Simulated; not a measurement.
# VO2 (P4_2/mnm): which electronic and magnetic state is lowest, part 3 of 4

Which start takes VO2 (P4_2/mnm) lowest in energy?

DFT PBE+U (U_eff = 3.2 eV on V 3d), scalar-relativistic, plane waves, PAW.

### 9 Antiferromagnetic in the cell, signs +-

input.yaml reads:

```yaml
crystal:
  lattice:
    - [4.4826366646, 0.0, 0.0]
    - [0.0, 4.4826366646, 3.7e-09]
    - [0.0, -2.5e-09, 3.02469475]
  atoms:
    - { symbol: V, position: [0.0, 0.0, 0.0], spin: 1.0 }
    - { symbol: V, position: [0.5, 0.5, 0.5], spin: -1.0 }
    - { symbol: O, position: [0.2988967628, 0.2988967628, 0.0] }
    - { symbol: O, position: [0.2011032372, 0.7988967628, 0.5] }
    - { symbol: O, position: [0.7011032372, 0.7011032372, 0.0] }
    - { symbol: O, position: [0.7988967628, 0.2011032372, 0.5] }
basis:
  ecutwfc: 420
  ecutrho_ratio: 4
kpoints:
  mp_grid: { grid: [6, 6, 6] }
hamiltonian:
  xc: pbe
  hubbard: { sites: [{ species: V, l: d, u_eff: 3.25 }] }
scf:
  occupations: { method: gaussian, width: 0.05 }
  lower_state_search: "off"
output:
  forces: true
  stress: true
  eigenvalues: true
  populations: true
  hubbard: { sites: [{ species: V, l: d }] }
  write_density: true
  write_potential: true
  elf: true
  volumetric_format: npy
magnetization:
  spin_polarized: true
checkpoint:
  read: start.run
  write: ck
  compress: false
  write_wavefunctions: false
  write_every: 100000
```

start.run holds the state that an earlier run reached from these same starting moments.

On the command line:

```console
$ dft run input.yaml --threads 4 --pin off --max-ram 7168MiB --backend cpu --events-out ev --progress --plain --runs-dir out
```

Log:

```text
Warning: RAYON_NUM_THREADS=4 ignored (pool sized by the plan → 4); use --threads N
V: projections on atomic orbitals take those of the free atom [Ne] 3s2 3p6 3d3 4s2, of charge +0.00 (hamiltonian.pseudopotentials.projection_atoms); the dataset's partial waves leave at most 5.8e-7 of an orbital's norm unspanned inside its sphere
O: projections on atomic orbitals take those of the free atom [He] 2s2 2p4, of charge +0.00 (hamiltonian.pseudopotentials.projection_atoms); the dataset's partial waves leave at most 1.9e-8 of an orbital's norm unspanned inside its sphere
Engine: dft, aarch64-unknown-linux-gnu
Pseudopotentials: kind: paw
Pseudopotential: V, paw, valence charge 13, recommended cutoff 420 eV (normal), V.paw
Pseudopotential: O, paw, valence charge 6, recommended cutoff 420 eV (normal), O.paw
Functional definition: PBE
  parameter kappa = 0.804
  parameter beta = 0.06672455060314922
  exchange = pbe_x(kappa = kappa, mu = beta*pi^2/3)
  correlation = pbe_c(beta = beta)
Crystal: 6 atoms, lattice volume = 60.778 Å³
Basis set: ecut = 420 eV, 1195 PW (Γ), exchange–correlation on 60×60×48 points (8 copies of the dense FFT grid, shifted against one another)
Bands: 32, of which v1, the nominal top of the filled ones, is band 25 counted from 1 (24 counted from 0)
Symmetry: 8 space group operations
Space group: Cmmm (ITA 65), of the structure as read, at distance tolerance 3.9e-5 Å
Magnetic group: BNS 136.498 (UNI 1158), of the structure as read, at distance tolerance 3.9e-5 Å
k-points: 52 of 216
Non-local potential: V, projectors of the file, l = 0: 3, l = 1: 2, l = 2: 3, l = 3: 1
Non-local potential: O, projectors of the file, l = 0: 2, l = 1: 2, l = 2: 1
PAW form: soft (Blöchl's): semilocal exchange-correlation on the pseudo side does not see the compensation charge
PAW one-centre angular grid: V, 590 points (default); XC on 64 Gauss nodes
PAW one-centre angular grid: O, 110 points (default); XC on 64 Gauss nodes
Initial density: read from a saved state, or passed on in memory by an earlier SCF of this step, an earlier step, the calling program or the single point that the run made first
Stability of the state it starts from, as read at its close in the collinear treatment: not read negative (Ritz values of 1 − χ₀K, real part plus size of imaginary part, from 0.60 to 0.87, by its mixing steps under the symmetry group of the SCF that read it); its run was given moments
Starting moments: Σ|m| = 2 μB on 2 of 6 sites; this step starts from the density that it was given
Initial wavefunctions: pseudopotential atomic-orbital guess
Functional: x = pbe(κ = 0.804, μ = 0.2195149727645171), c = pbe(β = 0.06672455060314922)
iter 1 solved again at ethr=1.23e-7 eV; its pass at ethr=3.10e-3 eV (dr2=6.17e-5 eV) is discarded
SCF iter   1: F=—  HF=-8092.972246 eV  |F-HF|=—  |Δ(HF+E_count)|=         —  Δρ=9.54e-5 (↑9.54e-5 ↓9.54e-5)  dr2=1.49e-5  dr2_m=6.35e-7  M=0.000 μB ∫|m|=2.228 μB  β_m=0.30  ethr=1.23e-7  ⟨swp⟩=3.0  Hψ=20341  notcnv=0
preconditioner: auto → Resta (q_TF=auto, 2.641 Å⁻¹)  ε∞=9.7  [insulator: Δε(μ)=1.261 eV  Ē_g=9.434 eV  σ=0.050 eV  W_gap=1.00  n_scr=18 (ndim 8)  ℏωp=27.8 eV  f_vac=0.011  D(μ)=0.00/eV (n_scr^D=0)  ε∞_Penn≈9.7]
spin=Collinear: Resta preconditioning applied to the charge; magnetization (m = ρ↑ − ρ↓) channel mixes plain (no charge-response kernel on spin).
SCF iter   2: F=—  HF=-8092.972244 eV  |F-HF|=—  |Δ(HF+E_count)|=   1.03e-6  Δρ=4.92e-5 (↑4.92e-5 ↓4.92e-5)  dr2=1.21e-6  dr2_m=4.14e-7  M=0.000 μB ∫|m|=2.228 μB  β_m=0.36  ethr=2.98e-8  ⟨swp⟩=2.1  Hψ=3878  notcnv=0
SCF iter   3: F=—  HF=-8092.972245 eV  |F-HF|=—  |Δ(HF+E_count)|=   6.18e-7  Δρ=3.18e-5 (↑3.18e-5 ↓3.18e-5)  dr2=5.50e-7  dr2_m=1.95e-7  M=0.000 μB ∫|m|=2.228 μB  β_m=0.58  ethr=2.00e-10  ⟨swp⟩=9.3  Hψ=19349  notcnv=0
SCF iter   4: F=-8092.972246 eV  HF=-8092.972246 eV  |F-HF|=6.38e-9  |Δ(HF+E_count)|=   4.68e-7  Δρ=4.43e-6 (↑4.40e-6 ↓4.43e-6)  dr2=1.21e-8  dr2_m=4.87e-9  M=0.000 μB ∫|m|=2.228 μB  ethr=2.00e-10  ⟨swp⟩=5.9  Hψ=19864  notcnv=0
SCF 1 converged in 4 iterations: F = -8092.972246 eV  dr2 = 1.21e-8
WARN: this result may not be the lowest state: it starts from a saved state, and a run that led to that state saw a lower one. See that run's warnings
SCF converged after 4 iterations
Magnetization: 0.0000 μB (25.0000 up, 25.0000 down)
Absolute magnetization: 2.2240 μB (∫|ρ↑−ρ↓|, with the PAW one-centre terms)
Spin contamination: 1.0199 ħ² per cell (⟨S²⟩ above its minimum at these occupations)
Per-site moments (μB) at R_I (Å): [(0.8088584856801863, 0.7816164682564715), (-0.8088584942055949, 0.7816164682564715), (-0.01947744311342384, 0.7816164682564716), (0.019477455750929528, 0.7816164682564715), (-0.01947744311342386, 0.7816164682564715), (0.019477455750929483, 0.7816164682564716)]
Free energy (F): -8092.972246 eV
Harris-Foulkes:  -8092.972246 eV  (|F-HF|=6.38e-9)
Internal energy: -8092.972246 eV  (E = F + TS)
E sigma→0 (E₀):  -8092.972246 eV
Fermi energy:    10.139179 eV
--- Per-component energies (eV) ---
  E_band       = -464.801806
  E_kinetic    = 1366.739559
  E_local      = -3556.118721  (includes V_loc(G=0)·N_el)
  E_nonlocal   = 90.171862
  E_hartree    = 1432.260926
  E_xc         = -554.960171
  E_vxc        = -705.797120  (∫ρ·V_xc dr)
  E_hubbard    = 5.063631  (on-site DFT+U / exact-exchange correction)
  E_vhub       = 0.077232  (the Hubbard potential's part of the band-sum identity)
  E_paw        = -2849.858470  (= ΣΔE_a)
  E_vpaw       = -524.405985  (= ΣTr[D̂ρ^β])
  E_aug_tail   = 0.010393  (compensation charges beyond the density's cutoff)
  E_ewald      = -4026.281255
  E_smearing   = -0.000000  (= −TS)
  E_closure    = -0.000000  (closes the sum)
  Σ components = -8092.972246   (vs F -8092.972246, Δ=0.00e0)
--- Forces (eV/Å), atoms counted from 1 ---
  atom   1  V      0.00000000     0.00000000     0.00000000
  atom   2  V      0.00000000     0.00000000     0.00000000
  atom   3  O     -0.00060105    -0.00060105    -0.00000000
  atom   4  O      0.00060144    -0.00060144    -0.00000000
  atom   5  O      0.00060105     0.00060105     0.00000000
  atom   6  O     -0.00060144     0.00060144     0.00000000
  max |Σ_I F_I| component: 1.73e-18 eV/Å
--- Stress (GPa, compression-positive) ---
       -0.209833      -0.000004      -0.000000
       -0.000004      -0.209833      -0.000000
       -0.000000      -0.000000       0.368054
  P = ⅓ Tr σ = -0.0172 GPa (-0.172 kbar)
--- Band table (eV; the first three rows and the last of 104) ---
  k-point 0 ↑: bands = ["-55.9756", "-54.9358", "-29.9526", "-29.6231", "-29.6194", "-29.4966", "-28.3522", "-28.2376", "-9.0878", "-7.5793", "-7.1604", "-7.1142", "2.9796", "3.8622", "4.4733", "5.5984", "5.7137", "6.6985", "6.7064", "6.9109", "8.2158", "8.6193", "8.9911", "9.0139", "9.5102", "10.9147", "11.0597", "11.5496", "11.9619", "12.9627", "13.1483", "14.8577"]
  k-point 1 ↑: bands = ["-55.9715", "-54.9324", "-29.9489", "-29.6704", "-29.6078", "-29.4960", "-28.4017", "-28.2276", "-8.8596", "-7.5195", "-7.2071", "-7.1625", "3.3398", "4.0519", "4.7627", "5.3725", "5.4460", "6.1784", "7.1353", "7.1696", "7.4178", "8.4327", "8.4672", "8.8341", "9.1864", "11.0827", "11.3353", "11.8926", "12.1845", "13.0102", "13.4195", "14.4959"]
  k-point 2 ↑: bands = ["-55.9642", "-54.9245", "-29.9417", "-29.7633", "-29.5833", "-29.4961", "-28.5005", "-28.2076", "-8.3038", "-7.4861", "-7.3049", "-7.2638", "4.1257", "4.3875", "5.2825", "5.3873", "5.3984", "5.5901", "6.1707", "7.1993", "7.2435", "7.8451", "7.8602", "8.1743", "8.8091", "11.3361", "11.9173", "12.4842", "12.6436", "12.6831", "14.0142", "14.0661"]
  k-point 51 ↓: bands = ["-55.9606", "-54.9202", "-29.9391", "-29.8083", "-29.5707", "-29.4985", "-28.5492", "-28.1986", "-7.6048", "-7.5669", "-7.4764", "-7.4378", "4.1696", "4.2855", "4.4660", "4.5042", "5.3908", "5.8061", "6.5746", "6.7002", "7.9322", "8.0557", "8.6373", "8.8469", "8.8601", "11.3115", "11.5722", "12.0217", "12.2427", "13.5686", "13.9326", "13.9928"]
Occupation matrices written to <dir>
--- Löwdin populations: 6 sites ---
  site symbol       q [e]    m [muB]
     0      V     11.4845     1.0637
     1      V     11.4845    -1.0637
     2      O      6.7121    -0.0227
     3      O      6.7121     0.0227
     4      O      6.7121    -0.0227
     5      O      6.7121     0.0227
  spilling = 0.003657 (of n_electrons = 50.000000)
--- Occupation matrices: 2 shells (run DFT+U table (all-electron-ortho-atomic); ε = 6.12e-3) ---
  V0 d_3D: site group D2h (mmm)
  V0 d_3D up     Tr n = 2.0727  λ = 0.192 0.227 0.303 0.364 0.987  [xz 0.50 B2g(1.00) | x2-y2 1.00 B1g(1.00) | xz 0.50 B3g(1.00) | xy 0.70 Ag(1.00) | z2 0.70 Ag(1.00)]
  V0 d_3D dn     Tr n = 1.0197  λ = 0.078 0.157 0.177 0.282 0.326  [z2 0.70 Ag(1.00) | xz 0.50 B2g(1.00) | x2-y2 1.00 B1g(1.00) | xz 0.50 B3g(1.00) | xy 0.70 Ag(1.00)]
  V1 d_3D: site group D2h (mmm)
  V1 d_3D up     Tr n = 1.0197  λ = 0.078 0.157 0.177 0.282 0.326  [z2 0.70 Ag(1.00) | xz 0.50 B2g(1.00) | x2-y2 1.00 B1g(1.00) | xz 0.50 B3g(1.00) | xy 0.70 Ag(1.00)]
  V1 d_3D dn     Tr n = 2.0727  λ = 0.192 0.227 0.303 0.364 0.987  [xz 0.50 B2g(1.00) | x2-y2 1.00 B1g(1.00) | xz 0.50 B3g(1.00) | xy 0.70 Ag(1.00) | z2 0.70 Ag(1.00)]
  Tr n, λ and their labels are of the run-group-symmetrised matrices; stabiliser: 16 of 32 elements of G0×{1,Θ} (closed), max defect 8.4e-8 at τ = 1.3e-3
```

It took 4 s on 4 threads of Arm Neoverse V2, shared host; peak memory 0.54 GiB.

In short: volume 10.130 Å³/atom, pressure -0.02 GPa, gap on the mesh 1.26 eV, spin moments in the atoms' spheres V 0.81, -0.81 μB.

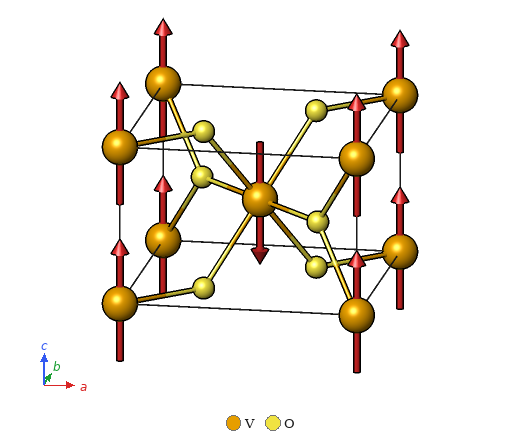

Spin moments on the atoms; the longest arrow is 0.81 μB, and the direction is arbitrary without spin–orbit coupling.

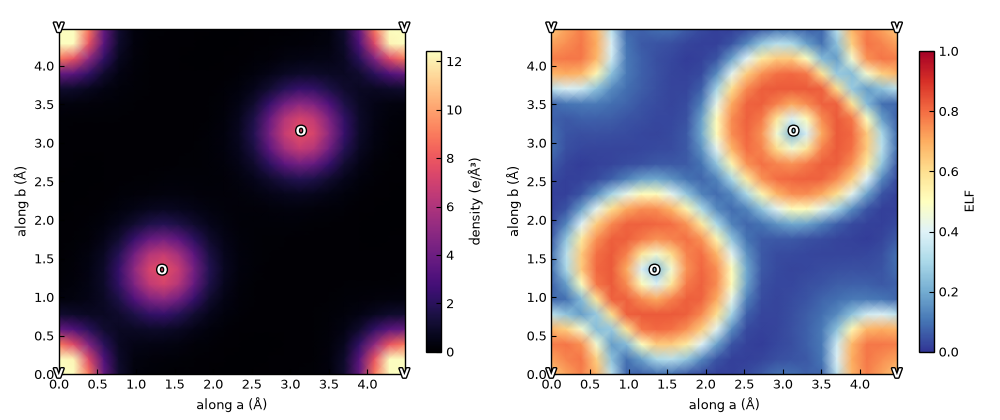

Density (left) and ELF (right) in a lattice plane of the grid's cell (edges 4.48 and 4.48 Å, at 0.000 of the third edge), which holds V and O. Only atoms in the plane are labelled; the density scale stops at 12.42 e/Å³. Both are smooth fields of the valence electrons: close to the nuclei they are not physical.

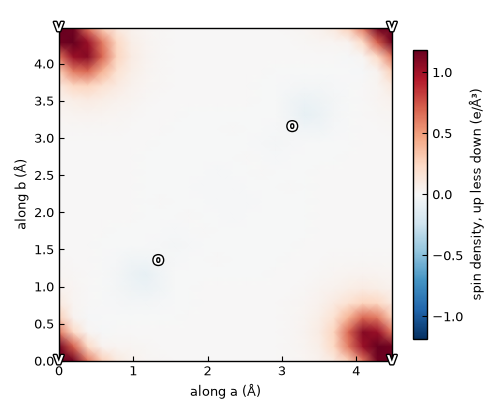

Spin density in a lattice plane of the grid's cell (edges 4.48 and 4.48 Å, at 0.000 of the third edge), which holds V and O.

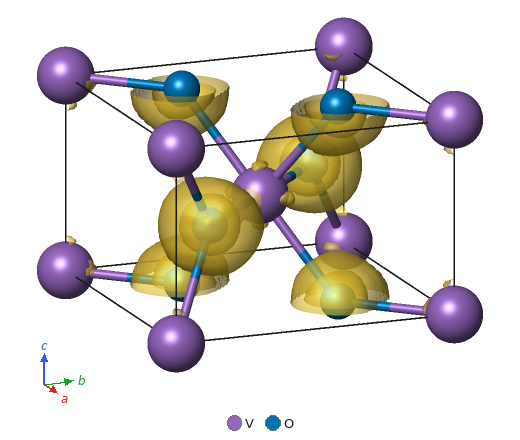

Surface of ELF = 0.78, drawn in one cell.

Outside the cores ELF peaks at 0.84 in the shell around O, 0.6 Å from O.

(Continued in part 4 of 4.)
